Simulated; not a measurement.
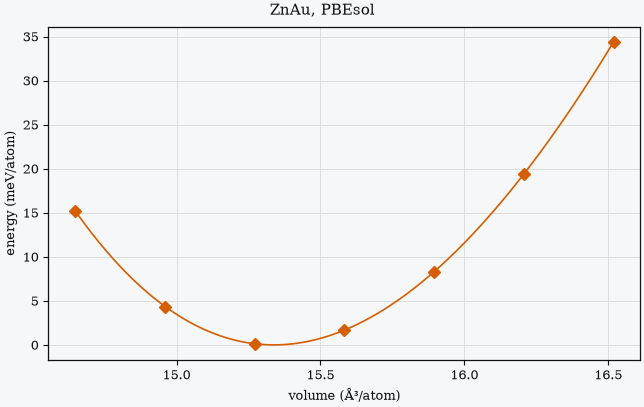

The plot gives the computed energy against volume for ZnAu, space group Pm-3m (No. 221).

The given structure:
```yaml
crystal:
  lattice:
    - [3.14700, 0.00000, 0.00000]
    - [0.00000, 3.14700, 0.00000]
    - [0.00000, 0.00000, 3.14700]
  atoms:
    - { symbol: Au, position: [0.00000, 0.00000, 0.00000] }
    - { symbol: Zn, position: [0.50000, 0.50000, 0.50000] }
```

Calculation: plane-wave DFT, no spin polarisation; energies at scaled volumes of the given cell, shape and fractions fixed, counted from the fit's minimum, third-order Birch-Murnaghan fit. Level: PBEsol.

```csv
setting,value
k mesh,8×8×8
occupations,Fermi–Dirac
smearing width,0.05 eV
potentials,built-in PAW
wave cutoff,420 eV
density cutoff,1680 eV
```

From this curve and the settings, what does the calculation give for the pressure at the same points?

The pressure falls from 7.40 GPa at volume 14.65 Å³/atom to −8.62 GPa at 16.52 Å³/atom, and changes sign near 15.34 Å³/atom.

```tsv
volume (Å³/atom)	pressure (GPa)
14.65	7.40
14.96	3.79
15.27	0.62
15.58	-2.16
15.89	-4.61
16.21	-6.75
16.52	-8.62
```

Note: spin-orbit coupling left out, heavy elements.

The PBEsol equation of state behind this (2 atoms in its input) took 9.1 s of wall time on 2 threads of Intel Xeon Platinum 8259CL (Skylake/Cascade Lake). The host was shared, and the program was a development build.
